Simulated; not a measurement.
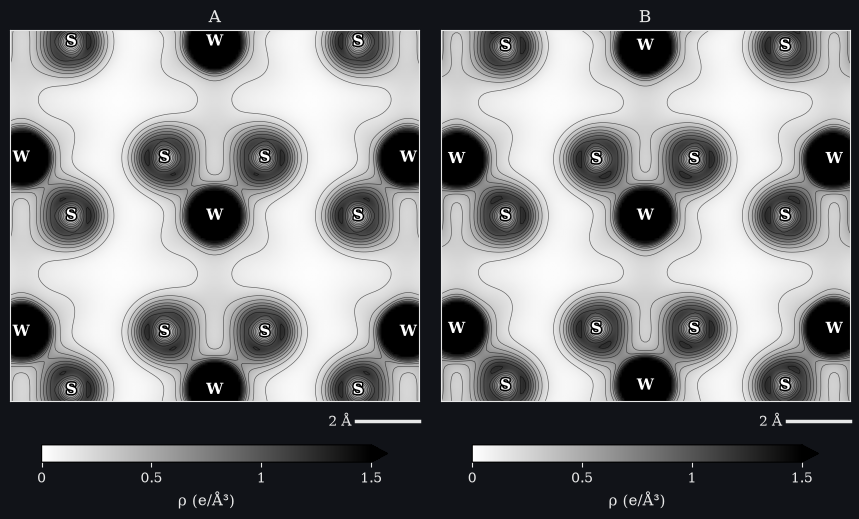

WS₂. The valence pseudo-density of two cells that differ in size, on the (110) plane of each (indices in the axes of the calculation cell), at one length scale and on one colour scale: A has 17.9 Å³ an atom and B 16.6.

Computed with an electronic-structure code, DFT PBE+D3(BJ), scalar-relativistic, plane waves, PAW.

Core electrons are frozen (PAW), and the valence fields are smoothed inside the atomic spheres.

The larger cell:

```xyz
6
Lattice="3.1802 0.0000 0.0000 -1.5901 2.7542 0.0000 0.0000 0.0000 12.2435" Properties=species:S:1:pos:R:3 pbc="T T T"
W     0.0000    1.8361    9.1818
W     1.5901    0.9180    3.0617
S     0.0000    1.8361    1.4739
S     1.5901    0.9180    7.5939
S     0.0000    1.8361    4.6496
S     1.5901    0.9180   10.7697
```

The smaller cell: a = 3.101 Å, b = 3.101 Å, c = 11.940 Å, α = 90.00°, β = 90.00°, γ = 120.00°.

> What changes from the larger cell to the smaller?

From the larger cell to the smaller, the shortest W–S contact goes from 2.43 to 2.37 Å, and the density at its midpoint from 0.61 to 0.67 e/Å³; the pressure goes from −4.0 to 10 GPa; the Kohn–Sham gap goes from 0.92 eV to 0.82 eV.

Run times: of two timed runs behind this (PBE+D3(BJ) single point; inputs of 6 atoms), the shorter took 2.2 s of wall time and the longer 2.5 s, on 2 threads of AMD EPYC 9R45 (Zen 5). The hosts were shared, so the times are rough. The program was a development build.
